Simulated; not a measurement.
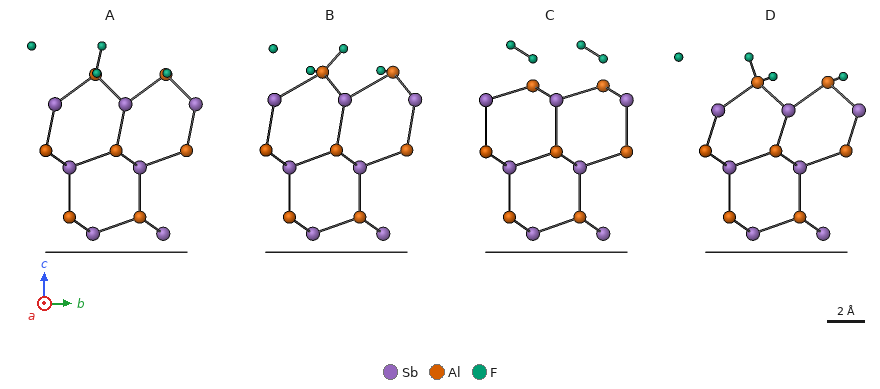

4 geometries from one constrained relaxation of a slab of composition Al₃Sb₃F₂ (cut from the F-43m phase), in shuffled order. The picture is a ball-and-stick view of the 2 × 2 repeat of the cell, outlined in the plane, without the vacuum, seen along the a axis.

Case: F2 put at a bridge Al-Al site. The slab is the (1 1 1) face of AlSb with F2 on it. 3 atoms are held fixed.

Computed with DFT PBE, scalar-relativistic, plane waves, PAW. Settings: plane-wave cutoff 420 eV; k-point mesh 6 × 6 × 1; occupations gaussian; smearing width 0.05 eV; no spin polarisation; dipole correction; atoms relaxed in a fixed cell; force threshold 0.03 eV/Å; at most 70 steps.

**Order the frames from highest to lowest energy.**

C, B, A, D. They are steps 0, 7, 14, 25, at +7.497 eV per cell of the calculation, +1.374 eV per cell of the calculation, +0.381 eV per cell of the calculation relative to the last. The atom that moves furthest is an F atom (2.93 Å at 77° to the normal (−c side)). By element the largest moves are F 2.93 Å, Sb 1.43 Å, Al 0.54 Å. The cell stays as it was. Among the contacts that change: F–F 1.415 → 5.217 Å, Al–F 3.423 → 1.650 Å, Al–Sb 2.657 → 3.683 Å, Al–F 2.641 → 1.695 Å. New bonds form: Al–F (2.64 → 1.70 Å), Al–F (3.42 → 1.65 Å). Bonds break: Al–Sb (2.66 → 3.68 Å), F–F (1.42 → 5.22 Å). Among the angles between lasting bonds that change: Sb–Al–Sb 108.5° → 76.8°, Al–Sb–Al 107.0° → 124.3°, Sb–Al–Sb 108.5° → 121.7°. The energy falls by 7.497 eV per cell of the calculation in 25 geometry steps. Largest force component: 6.8 eV/Å at the start, 0.023 eV/Å at the end. The run may lie on a higher electronic state than the lowest, so the end point isn't shown to be the ground-state structure. Cost: 4.9 min on 4 threads of Arm Neoverse V1, with other jobs on the host, peak memory 0.93 GiB.

Limits of the set-up: the periodic images lie only 4.4 Å apart, so the values are limited by the cell's size.
